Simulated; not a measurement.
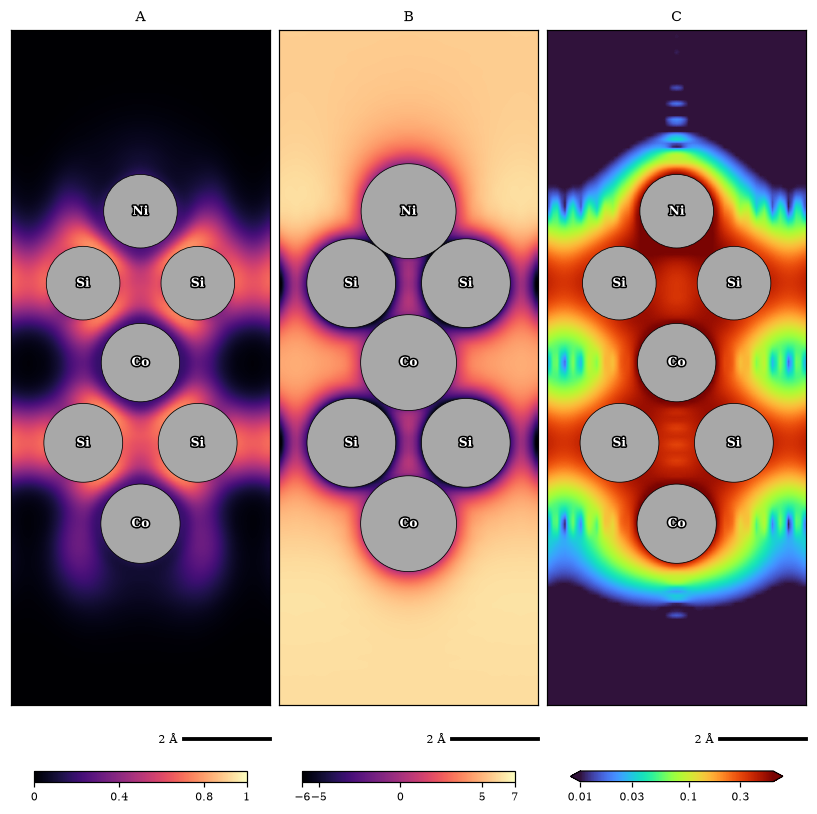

Co$_{4}$Si$_{8}$Ni (slab): 3 fields on the (100) plane of the calculation cell, a cut from vacuum to vacuum, with unlabelled colour scales. Grey discs cover the atomic cores.

Relaxed with some atoms or directions held in place (force components of up to 0.3 eV/Å remain); the program warned that a starting moment wasn't kept; spin-polarised, but the moments vanished.

Theory: DFT PBEsol, scalar-relativistic, plane waves, PAW.

Which field does each panel show? The fields are: electron localisation function, electrostatic potential energy of an electron and valence pseudo-density.

Answer. Panel A: electron localisation function. Panel B: electrostatic potential energy of an electron (low next to the atoms, rising into the space between them). Panel C: valence pseudo-density. From the grid: Co–Si (2.28 Å): ρ is about 0.53 e/Å³ halfway; the ELF peaks at about 0.75 in the valence shell of Si, 0.9 Å from its nucleus, and is about 0.50 at the midpoint.

Cost: the PBEsol relaxation behind this (13 atoms in its input) took 7.1 min of wall time on 4 threads of Arm Neoverse V2, with a peak memory of 1.8 GiB. The host was shared with other jobs. The program was a development build.
